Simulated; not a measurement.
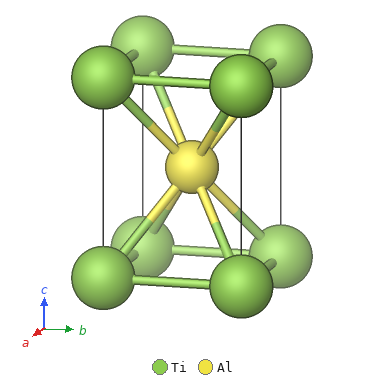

System: TiAl, space group P4/mmm (No. 123). The picture shows the cell.

Starting cell:
```yaml
crystal:
  lattice:
    - [2.83730, 0.00000, 0.00000]
    - [0.00000, 2.83730, 0.00000]
    - [0.00000, 0.00000, 4.05910]
  atoms:
    - { symbol: Ti, position: [0.00000, 0.00000, 0.00000] }
    - { symbol: Al, position: [0.50000, 0.50000, 0.50000] }
```

Calculation: homogeneous strain of a crystal along one Voigt pattern with engineering shear, fractional coordinates fixed, by plane-wave density functional theory with PAW datasets, free energies less that of the undisturbed cell, pressure positive in compression; scalar-relativistic. Level: r2SCAN, no spin polarisation.

- wave cutoff: 500 eV
- k mesh: 16×16×12
- occupations: Gaussian
- smearing width: 0.15 eV
- k shift: (0, 0, 0) (mesh steps)
- start: as given
- strain pattern: (1, -1, 0, 0, 0, 0) (xx yy zz yz xz xy with engineering shear)

The points at strain −0.075, −0.025, 0.05 and 0.1 follow from computed ones by symmetry.

Describe the result: the energy change, tensile stress summed over the strain pattern and pressure against strain. The strain takes the values −0.1000, −0.0750, −0.0500, −0.0250, 0.0000, 0.0250, 0.0500, 0.0750, 0.0875, 0.1000.

The energy rises on both sides of the starting structure, which is therefore the lowest of these points. The energy change is 148 meV/atom at strain −0.1000 and 148 meV/atom at 0.1000; the lowest computed point is at strain 0.0000 (0 meV/atom). The tensile stress summed over the strain pattern rises from −29.7 GPa at strain −0.1000 to 29.7 GPa at 0.1000, and changes sign near 0.000. The pressure goes from 1.699 GPa at strain −0.1000 to 1.699 GPa at 0.1000, not monotonically, with a low of −2.033 GPa at 0.0000, and changes sign near −0.074 and 0.074.

| strain | energy change (meV/atom) | tensile stress summed over the strain pattern (GPa) | pressure (GPa) |
| --- | --- | --- | --- |
| −0.1000 | 148 | −29.7 | 1.699 |
| −0.0750 | 81 | −21.7 | 0.042 |
| −0.0500 | 36 | −14.1 | −1.139 |
| −0.0250 | 9 | −7.2 | −1.810 |
| 0.0000 | 0 | 0.0 | −2.033 |
| 0.0250 | 9 | 7.2 | −1.810 |
| 0.0500 | 36 | 14.1 | −1.139 |
| 0.0750 | 81 | 21.7 | 0.042 |
| 0.0875 | 112 | 25.8 | 0.817 |
| 0.1000 | 148 | 29.7 | 1.699 |

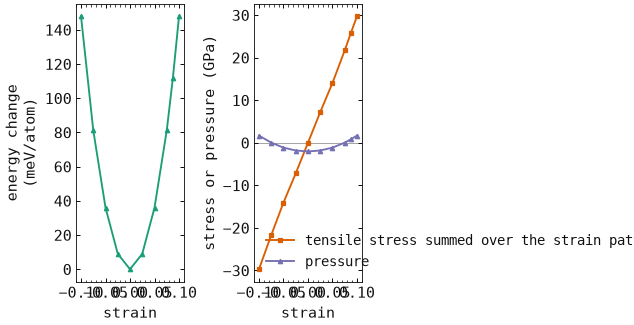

Keep in mind: reference crystal is not relaxed.

Timing: 6 of the runs behind this (r2SCAN single point; inputs of 2 atoms) took 20 to 70 s of wall time each (median 51 s), on one thread of Arm Neoverse V2 or Intel Xeon at 2.5 GHz (Skylake/Cascade Lake). Launch command: `dft run input.yaml --threads 1 --pin off --max-ram 2560MiB --backend cpu --events-out ev --progress --plain --runs-dir out`. The hosts were shared, and the program was a development build.
